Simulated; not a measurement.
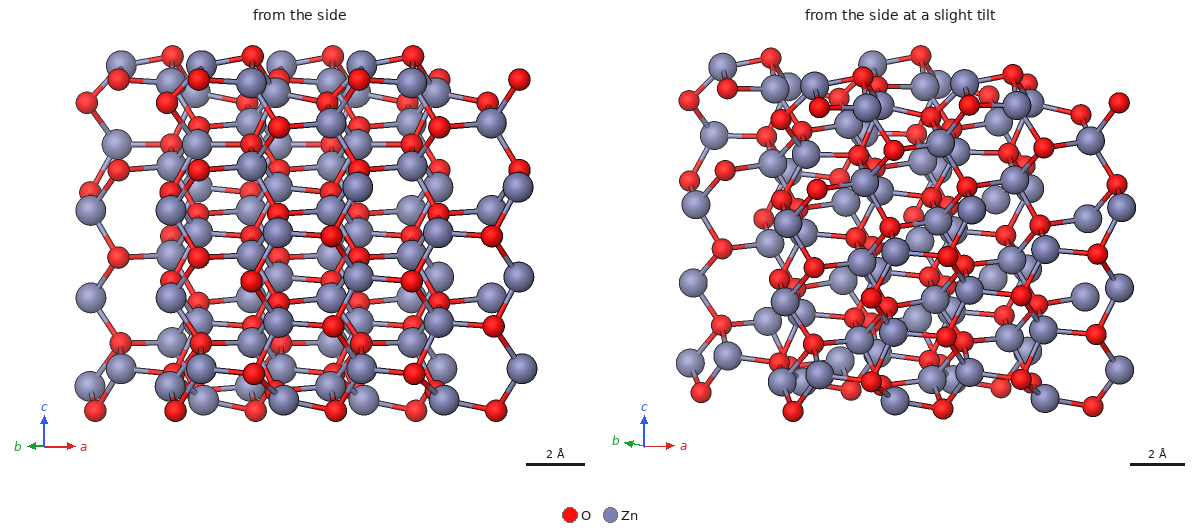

A ball-and-stick picture of a periodic slab, seen from the side and from the side at a slight tilt. The surface normal points up in side views; the vacuum is left out. 2×2 cells are drawn in the plane, with atoms at the edges repeated.

The cell holds 17 Zn, 17 O. The slab was cut from bulk ZnO (P6_3mc).

### How thick is it?

About 12 Å from the lowest to the highest atom.

### What is the orientation of the surface?

(1 1 1).

The numbers come from DFT PBEsol, scalar-relativistic, plane waves, PAW, using E_cut = 420 eV, k-grid 6×5×1, Gaussian smearing of 0.05 eV, no spin polarisation.

### What is the work function on either side?

3.93 eV at the top and 6.16 eV at the bottom.

Source of the structure: a structure based on an entry of the Crystallography Open Database, from which, or from its relaxed cell, a slab was cut. The atoms were relaxed in a fixed cell with DFT PBEsol, scalar-relativistic, plane waves, PAW.

Run time: the PBEsol relaxation behind this (34 atoms in its input) took 40 min of wall time on 4 threads of Arm Neoverse V2, with a peak memory of 4 GiB. The host was shared, so the time is rough. The program was a development build.
